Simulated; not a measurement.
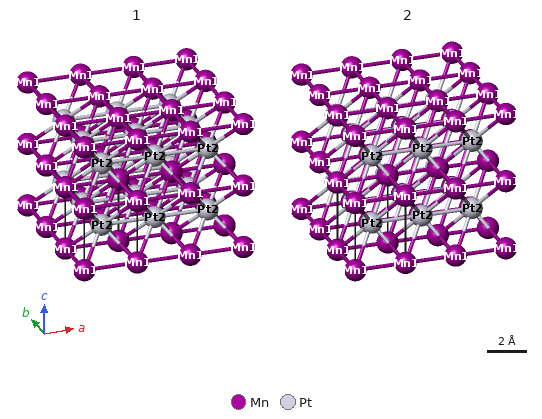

Two geometries of solid MnPt (a generated structure, set up in P4/mmm), drawn at one scale. One is the start of a relaxation, the other its converged end. Style: ball-and-stick. Shown: the cell of the calculation, repeated 3 × 3 × 2 with one cell outlined, from a free direction.

The calculation used DFT PBE, scalar-relativistic, plane waves, PAW. (plane-wave cutoff 420 eV; k-point mesh 16 × 16 × 12; occupations gaussian; smearing width 0.1 eV; collinear spin; cell and atoms relaxed; force threshold 0.01 eV/Å; at most 60 steps)

**Which of the two is the end point?**

Structure 1 is the relaxed one. Case: Fe → Mn on all its sites, cell and atoms relaxed. The atoms keep their places relative to the cell (all moves are under 0.005 Å). Cell: a = b 2.777 → 2.936 Å (+5.7 %), c 3.833 → 3.509 Å (−8.4 %). Volume +2.3 %. Near-neighbour distances that change, for instance: Mn1–Mn1 2.777 → 2.936 Å, Pt2–Pt2 2.777 → 2.936 Å, Mn1–Pt2 2.744 → 2.718 Å. The space group stays P4/mmm (No. 123). Over 4 accepted moves (5 points after the start) the energy falls by 95.3 meV per cell of the calculation. All forces vanish by symmetry, so only the cell relaxes. The pressure goes from 2.21 to 0.02 GPa. At 1 point the geometry stayed and the basis and grid were re-selected for the new cell (energy shift of 0.6 meV per cell of the calculation at most each time). The run took 2.3 min on 1 thread of Intel(R) Xeon(R) Platinum 8488C (Sapphire Rapids), on a shared host, peak memory 0.68 GiB.
